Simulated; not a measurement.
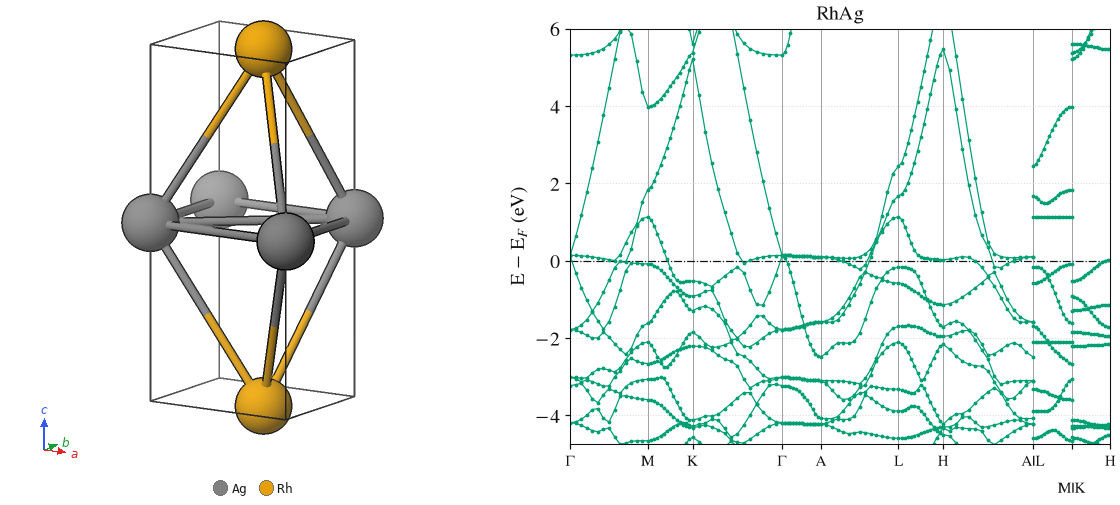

Band structure, beside the structure. Energies are counted from the Fermi level.

System: RhAg, space group P-6m2, 2 atoms in the cell; a = 2.778 Å, c = 4.809 Å (hexagonal axes).

Computed with an electronic-structure code: PBEsol, built-in PAW, no spin polarisation, no spin-orbit coupling, 11×11×6 k mesh, 420 eV cutoff, Fermi-Dirac smearing of 0.05 eV.

Question: Metal, semiconductor or insulator?

Answer: A metal: bands cross the Fermi level along this path.

Question: Which levels at L lie nearest to the Fermi level?

Answer: At L the nearest levels lie 0.17 eV below and 1.14 eV above the Fermi level.

The PAW data sets were made with another functional. The cell is at −11 GPa in this functional. The cell comes from a database of computed structures, and whether it is the stable form of this composition wasn't checked. Bands are joined in order of energy, so crossings between the computed points show as kinks or gaps.

The PBEsol band structure behind this (2 atoms in its input) took 8.7 s (wall time) on 2 threads of AMD EPYC 7R43 (Zen 3), with a peak memory of 0.41 GiB. The host was shared, and the program was a development build.
